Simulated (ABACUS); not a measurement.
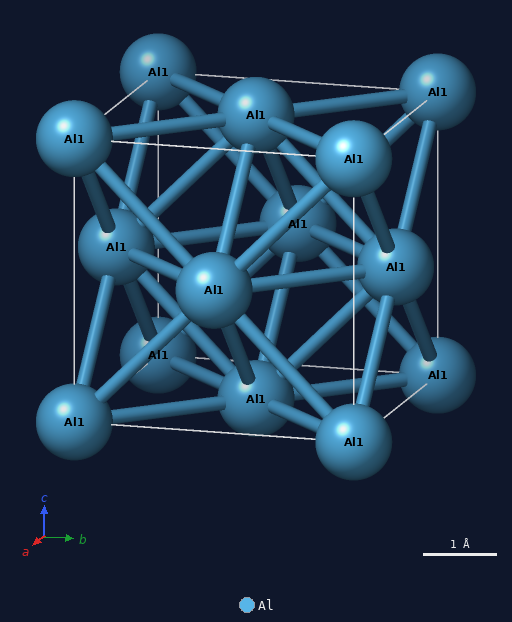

Fig. 1: The structure (ball-and-stick view of the cell 4 times as large as that of the calculation, set on its symmetry axes, seen slightly off an axis; atoms are numbered from 1 in the order of the input).

## Band-structure run, with input and output: Al

- system: Al (Fm-3m, 1 atom in the cell)
- method: Kohn-Sham DFT of a periodic cell, r2SCAN, SG15 ONCV 1.2 PBE, no spin polarisation (ABACUS 3.10.1)

The structure derives from an entry of the Crystallography Open Database. It belongs to a series of runs on one base structure; here: bands on the converged density.

Input:
```
INPUT_PARAMETERS
suffix              Al
calculation         nscf
basis_type          pw
pseudo_dir          ./
symmetry            -1
dft_functional      MGGA_X_R2SCAN+MGGA_C_R2SCAN
ecutwfc             69.0
pseudo_rcut         10
nspin               1
nbands              16
ks_solver           dav
smearing_method     fd
smearing_sigma      0.00367493
scf_thr             1e-08
scf_nmax            100
mixing_type         broyden
mixing_beta         0.7
mixing_tau          1
init_chg            file
pw_diag_thr         1e-07
out_band            1
kpar                4
```

File STRU:
```
ATOMIC_SPECIES
Al 26.9815 Al_ONCV_PBE-1.2.upf

LATTICE_CONSTANT
1.8897261246

LATTICE_VECTORS
0.0000000000 2.0248050000 2.0248050000
2.0248050000 0.0000000000 2.0248050000
2.0248050000 2.0248050000 0.0000000000

ATOMIC_POSITIONS
Direct

Al
0.0
1
0.0000000000 0.0000000000 0.0000000000 1 1 1
```

File KPT:
```
K_POINTS
12
Line
0.00000000 0.00000000 0.00000000 10 // G
0.50000000 0.00000000 0.50000000 10 // X
0.50000000 0.25000000 0.75000000 10 // W
0.37500000 0.37500000 0.75000000 10 // K
0.00000000 0.00000000 0.00000000 10 // G
0.50000000 0.50000000 0.50000000 10 // L
0.62500000 0.25000000 0.62500000 10 // U
0.50000000 0.25000000 0.75000000 10 // W
0.50000000 0.50000000 0.50000000 10 // L
0.37500000 0.37500000 0.75000000 1 // K
0.62500000 0.25000000 0.62500000 10 // U
0.50000000 0.00000000 0.50000000 1 // X
```

Hardware: 4 threads of Intel Xeon (Sapphire Rapids), 16 GiB of memory available, shared host.

Launched with:
```bash
OMP_NUM_THREADS=1 mpirun -np 4 abacus > log
```

Output:
```
ABACUS v3.10.1

               Atomic-orbital Based Ab-initio Computation at UStc

 ------------------------------------------------------------------------------------

 READING GENERAL INFORMATION
                           global_out_dir = OUT.Al/
                           global_in_card = INPUT
                               pseudo_dir = ./
                              orbital_dir =
                                    DSIZE = 4
                                    GSIZE = 1

 READING UNITCELL INFORMATION
                                    ntype = 1
                  lattice constant (Bohr) = 1.88973
              lattice constant (Angstrom) = 1

 READING ATOM TYPE 1
                               atom label = Al
                      L=0, number of zeta = 1
                      L=1, number of zeta = 1
                      L=2, number of zeta = 1
             number of atom for this type = 1

                        TOTAL ATOM NUMBER = 1
DIRECT COORDINATES
    atom                   x                   y                   z     mag                  vx                  vy                  vz
taud_Al1            0.0000000000        0.0000000000        0.0000000000  0.0000        0.0000000000        0.0000000000        0.0000000000

                          Volume (Bohr^3) = 112.041
                             Volume (A^3) = 16.6027

 Lattice vectors: (Cartesian coordinate: in unit of a_0)
                   +0            +2.02481            +2.02481
             +2.02481                  +0            +2.02481
             +2.02481            +2.02481                  +0
 Reciprocal vectors: (Cartesian coordinate: in unit of 2 pi/a_0)
            -0.246937           +0.246937           +0.246937
            +0.246937           -0.246937           +0.246937
            +0.246937           +0.246937           -0.246937
 The esolver type has been set to : ksdft_pw

                PAO radial cut off (Bohr) = 10

 Read in pseudopotential file is Al_ONCV_PBE-1.2.upf
                     pseudopotential type = NC
          exchange-correlation functional = PBE
                 nonlocal core correction = 0
                        valence electrons = 11
                                     lmax = 1
                           number of zeta = 0
                     number of projectors = 4
                           L of projector = 0
                           L of projector = 0
                           L of projector = 1
                           L of projector = 1
 XC functional updated to : MGGA_X_R2SCAN+MGGA_C_R2SCAN
          exchange-correlation functional = MGGA_X_R2SCAN+MGGA_C_R2SCAN
     initial pseudo atomic orbital number = 0

 SETUP THE ELECTRONS NUMBER
            electron number of element Al = 11
      total electron number of element Al = 11
            AUTOSET number of electrons:  = 11
                           occupied bands = 6
                                   NBANDS = 16
                                   NLOCAL = 9

%%%%%%%%%%%%%%%%%%%%%%%%%%%%%%%%%%%%%%%%%%%%%%%%%%%%%%%%%%%%%%%%%%%%%%%%%%%%%%%%%%%%%%%%%%%%%%%%%%%%%%%%%%
 Warning: the number of valence electrons in pseudopotential > 3 for Al: [Ne] 3s2 3p1
 Pseudopotentials with additional electrons can yield (more) accurate outcomes, but may be less efficient.
 If you're confident that your chosen pseudopotential is appropriate, you can safely ignore this warning.
%%%%%%%%%%%%%%%%%%%%%%%%%%%%%%%%%%%%%%%%%%%%%%%%%%%%%%%%%%%%%%%%%%%%%%%%%%%%%%%%%%%%%%%%%%%%%%%%%%%%%%%%%%

 SETUP THE PLANE WAVE BASIS
 energy cutoff for charge/potential (unit:Ry) = 276
            fft grid for charge/potential = [ 30, 30, 30 ]
                        fft grid division = [ 1, 1, 1 ]
        big fft grid for charge/potential = [ 30, 30, 30 ]
                                     nbxx = 27000
                                     nrxx = 27000

 SETUP PLANE WAVES FOR CHARGE/POTENTIAL
                    number of plane waves = 8657
                         number of sticks = 559

 PARALLEL PW FOR CHARGE/POTENTIAL
     PROC   COLUMNS(POT)             PW
        1            559           8657
 --------------- sum -------------------
        1            559           8657
                            number of |g| = 139
                                  max |g| = 24.879
                                  min |g| = 0

----------- Double Check Mixing Parameters Begin ------------
mixing_type: broyden
mixing_beta: 0.7
mixing_gg0: 1
mixing_gg0_min: 0.1
mixing_ndim: 8
----------- Double Check Mixing Parameters End ------------

 SETUP K-POINTS
                                    nspin = 1
                                   nkstot = 102
K-POINTS DIRECT COORDINATES
 KPOINTS    DIRECT_X    DIRECT_Y    DIRECT_Z  WEIGHT
       1  0.00000000  0.00000000  0.00000000  1.0000
       2  0.05000000  0.00000000  0.05000000  1.0000
       3  0.10000000  0.00000000  0.10000000  1.0000
       4  0.15000000  0.00000000  0.15000000  1.0000
       5  0.20000000  0.00000000  0.20000000  1.0000
       6  0.25000000  0.00000000  0.25000000  1.0000
       7  0.30000000  0.00000000  0.30000000  1.0000
       8  0.35000000  0.00000000  0.35000000  1.0000
       9  0.40000000  0.00000000  0.40000000  1.0000
      10  0.45000000  0.00000000  0.45000000  1.0000
      11  0.50000000  0.00000000  0.50000000  1.0000
      12  0.50000000  0.02500000  0.52500000  1.0000
      13  0.50000000  0.05000000  0.55000000  1.0000
      14  0.50000000  0.07500000  0.57500000  1.0000
      15  0.50000000  0.10000000  0.60000000  1.0000
      16  0.50000000  0.12500000  0.62500000  1.0000
      17  0.50000000  0.15000000  0.65000000  1.0000
      18  0.50000000  0.17500000  0.67500000  1.0000
      19  0.50000000  0.20000000  0.70000000  1.0000
      20  0.50000000  0.22500000  0.72500000  1.0000
      21  0.50000000  0.25000000  0.75000000  1.0000
      22  0.48750000  0.26250000  0.75000000  1.0000
      23  0.47500000  0.27500000  0.75000000  1.0000
      24  0.46250000  0.28750000  0.75000000  1.0000
      25  0.45000000  0.30000000  0.75000000  1.0000
      26  0.43750000  0.31250000  0.75000000  1.0000
      27  0.42500000  0.32500000  0.75000000  1.0000
      28  0.41250000  0.33750000  0.75000000  1.0000
      29  0.40000000  0.35000000  0.75000000  1.0000
      30  0.38750000  0.36250000  0.75000000  1.0000
[... 72 further k points ...]

           k-point number in this process = 26
       minimum distributed K point number = 25

[... K-POINTS CARTESIAN COORDINATES: 26 rows ...]

[... K-POINTS DIRECT COORDINATES: 26 rows ...]

 SETUP PLANE WAVES FOR WAVE FUNCTIONS
     energy cutoff for wavefunc (unit:Ry) = 69
              fft grid for wave functions = [ 30, 30, 30 ]
                    number of plane waves = 1459
                         number of sticks = 163

 PARALLEL PW FOR WAVE FUNCTIONS
     PROC   COLUMNS(POT)             PW
        1            163           1459
 --------------- sum -------------------
        1            163           1459

 SETUP NONLOCAL PSEUDOPOTENTIALS IN PLANE WAVE BASIS
 Al non-local projectors:
 projector 1 L=0
 projector 2 L=0
 projector 3 L=1
 projector 4 L=1
      TOTAL NUMBER OF NONLOCAL PROJECTORS = 8

 Init Non-Local PseudoPotential table :
 Init Non-Local-Pseudopotential done.

                                     npwx = 1106

 -------------------------------------------
 NONSELF-CONSISTENT
 -------------------------------------------
                                 init_chg = file
 try to read charge from file
 Read in the charge density: OUT.Al//Al-CHARGE-DENSITY.restart
 try to read kinetic energy density from file
 Read in the kinetic energy density: OUT.Al//Al-TAU-DENSITY.restart

 PW ALGORITHM --------------- ION=   1  ELEC=   1--------------------------------
 k(1/102) Iter steps (avg)=10 threshold=1e-07
 k(2/102) Iter steps (avg)=16 threshold=1e-07
 k(3/102) Iter steps (avg)=15 threshold=1e-07
 k(4/102) Iter steps (avg)=15 threshold=1e-07
 k(5/102) Iter steps (avg)=15 threshold=1e-07
 k(6/102) Iter steps (avg)=19 threshold=1e-07
 k(7/102) Iter steps (avg)=18 threshold=1e-07
 k(8/102) Iter steps (avg)=21 threshold=1e-07
 k(9/102) Iter steps (avg)=20 threshold=1e-07
 k(10/102) Iter steps (avg)=20 threshold=1e-07
 k(11/102) Iter steps (avg)=22 threshold=1e-07
 k(12/102) Iter steps (avg)=22 threshold=1e-07
 k(13/102) Iter steps (avg)=20 threshold=1e-07
 k(14/102) Iter steps (avg)=21 threshold=1e-07
 k(15/102) Iter steps (avg)=20 threshold=1e-07
 k(16/102) Iter steps (avg)=20 threshold=1e-07
 k(17/102) Iter steps (avg)=20 threshold=1e-07
 k(18/102) Iter steps (avg)=21 threshold=1e-07
 k(19/102) Iter steps (avg)=22 threshold=1e-07
 k(20/102) Iter steps (avg)=22 threshold=1e-07
 k(21/102) Iter steps (avg)=22 threshold=1e-07
 k(22/102) Iter steps (avg)=23 threshold=1e-07
 k(23/102) Iter steps (avg)=21 threshold=1e-07
 k(24/102) Iter steps (avg)=22 threshold=1e-07
 k(25/102) Iter steps (avg)=21 threshold=1e-07
 k(26/102) Iter steps (avg)=20 threshold=1e-07
[... levels at 26 k points of this process ...]

 Density error is 0.00000000000
                          Error Threshold = 1.00000000000e-07
----------------------------------------------------------
     Energy           Rydberg                 eV
----------------------------------------------------------
 E_KohnSham     -138.3081497579      -1881.7789165447
 E_KS(sigma->0) -138.3078086914      -1881.7742760966
 E_Harris       -138.3081497579      -1881.7789165447
 E_band         -37.0796807913       -504.4949387832
 E_one_elec     -84.5941232654       -1150.9620937236
 E_Hartree      34.4915258482        469.2812842504
 E_xc           -15.7112850226       -213.7629992095
 E_Ewald        -72.4935851851       -986.3258269659
 E_entropy(-TS) -0.0006821330        -0.0092808961
 E_descf        0.0000000000         0.0000000000
 E_exx          0.0000000000         0.0000000000
 E_Fermi        0.7155345770         9.7353473632
----------------------------------------------------------

 charge density convergence is achieved
 final etot is -1881.7789165 eV
 EFERMI = 9.7353473632 eV

 STATE ENERGY(eV) AND OCCUPATIONS    NSPIN == 1
 1/26 kpoint (Cartesian) = 0.0000 0.0000 0.0000 (1067 pws)
       1       -96.1316      0.0196078
       2       -55.5325      0.0196078
       3       -55.5325      0.0196078
       4       -55.5325      0.0196078
       5      -0.846436      0.0196078
       6        24.3191        0.00000
       7        24.3191        0.00000
       8        24.3191        0.00000
       9        26.3938        0.00000
      10        26.3938        0.00000
      11        26.3938        0.00000
      12        28.1440        0.00000
      13        31.6730        0.00000
      14        31.6730        0.00000
      15        34.6975        0.00000
      16        37.0614        0.00000

 2/26 kpoint (Cartesian) = 0.0000 0.024694 0.0000 (1071 pws)
       1       -96.1315      0.0196078
       2       -55.5331      0.0196078
       3       -55.5327      0.0196078
       4       -55.5327      0.0196078
       5      -0.750021      0.0196078
       6        23.4921        0.00000
       7        23.4921        0.00000
       8        23.6075        0.00000
       9        26.1415        0.00000
      10        27.3667        0.00000
      11        27.3667        0.00000
      12        29.0470        0.00000
      13        30.4433        0.00000
      14        31.7621        0.00000
      15        34.6957        0.00000
      16        37.1639        0.00000

 3/26 kpoint (Cartesian) = 0.0000 0.049387 0.0000 (1074 pws)
       1       -96.1312      0.0196078
       2       -55.5347      0.0196078
       3       -55.5334      0.0196078
       4       -55.5334      0.0196078
       5      -0.461154      0.0196078
       6        22.2261        0.00000
       7        22.2261        0.00000
       8        22.3004        0.00000
       9        25.4897        0.00000
      10        27.9372        0.00000
      11        29.0608        0.00000
      12        29.0608        0.00000
      13        30.9287        0.00000
      14        32.0286        0.00000
      15        35.3495        0.00000
      16        37.4801        0.00000

 4/26 kpoint (Cartesian) = 0.0000 0.074081 0.0000 (1074 pws)
       1       -96.1308      0.0196078
       2       -55.5373      0.0196078
       3       -55.5344      0.0196078
       4       -55.5344      0.0196078
       5      0.0189572      0.0196078
       6        20.9866        0.00000
       7        21.0343        0.00000
       8        21.0343        0.00000
       9        24.5825        0.00000
      10        25.2481        0.00000
      11        30.9276        0.00000
      12        30.9276        0.00000
      13        32.4701        0.00000
      14        33.1995        0.00000
      15        36.4207        0.00000
      16        38.0396        0.00000

 5/26 kpoint (Cartesian) = 0.0000 0.098775 0.0000 (1070 pws)
       1       -96.1303      0.0196078
       2       -55.5405      0.0196078
       3       -55.5357      0.0196078
       4       -55.5357      0.0196078
       5       0.688309      0.0196078
       6        19.7996        0.00000
       7        19.9828        0.00000
       8        19.9828        0.00000
       9        22.3767        0.00000
      10        23.8314        0.00000
      11        32.8293        0.00000
      12        32.8293        0.00000
      13        33.0817        0.00000
      14        35.7251        0.00000
      15        37.7075        0.00000
      16        38.9042        0.00000

 6/26 kpoint (Cartesian) = 0.0000 0.12347 0.0000 (1094 pws)
       1       -96.1298      0.0196078
       2       -55.5440      0.0196078
       3       -55.5371      0.0196078
       4       -55.5371      0.0196078
       5        1.54405      0.0196078
       6        18.7767    5.75953e-81
       7        19.0872    1.15737e-83
       8        19.0872    1.15737e-83
       9        19.7500        0.00000
      10        22.9772        0.00000
      11        33.8542        0.00000
      12        34.6328        0.00000
      13        34.6328        0.00000
      14        38.4665        0.00000
      15        39.1342        0.00000
      16        40.1707        0.00000

[... levels at 20 further k points ...]

 --------------------------------------------
 !FINAL_ETOT_IS -1881.778916544699 eV
 --------------------------------------------

 Output bands in file: OUT.Al/BANDS_1.dat
```

Standard output:
```
ABACUS v3.10.1

               Atomic-orbital Based Ab-initio Computation at UStc

 dft_functional readin is: MGGA_X_R2SCAN+MGGA_C_R2SCAN
 dft_functional in pseudopot file is: PBE
 Please make sure this is what you need

%%%%%%%%%%%%%%%%%%%%%%%%%%%%%%%%%%%%%%%%%%%%%%%%%%%%%%%%%%%%%%%%%%%%%%%%%%%%%%%%%%%%%%%%%%%%%%%%%%%%%%%%%
 Warning: the number of valence electrons in pseudopotential > 3 for Al: [Ne] 3s2 3p1
 Pseudopotentials with additional electrons can yield (more) accurate outcomes, but may be less efficient.
 If you're confident that your chosen pseudopotential is appropriate, you can safely ignore this warning.
%%%%%%%%%%%%%%%%%%%%%%%%%%%%%%%%%%%%%%%%%%%%%%%%%%%%%%%%%%%%%%%%%%%%%%%%%%%%%%%%%%%%%%%%%%%%%%%%%%%%%%%%%

 UNIFORM GRID DIM        : 30 * 30 * 30
 UNIFORM GRID DIM(BIG)   : 30 * 30 * 30
func,idMGGA_X_R2SCAN 497
func,idMGGA_C_R2SCAN 498
 ---------------------------------------------------------
 ---------------------------------------------------------
 SPIN    KPOINTS         PROCESSORS  THREADS
 1       102             4           4
 ---------------------------------------------------------
 Use plane wave basis
 ---------------------------------------------------------
 ELEMENT NATOM       XC
 Al      1
 ---------------------------------------------------------
 Initial plane wave basis and FFT box
 ---------------------------------------------------------
 -------------------------------------------
 NONSELF-CONSISTENT :
 -------------------------------------------
 START CHARGE      : file
 ITER       ETOT/eV          EDIFF/eV         DRHO         DKIN     TIME/s
 DA1     -1.88177892e+03   0.00000000e+00   0.0000e+00   0.0000e+00  11.93
```

Results in brief:

| quantity | value |
| --- | --- |
| outcome | converged |
| space group (tolerance 0.01 Å) | Fm-3m (225) |
| electrons treated | 11 |
| Fermi energy of the self-consistent step | 11.111 eV |
| wall time | 12 s (CPU time 49 s) |
| peak memory | 0.36 GiB |
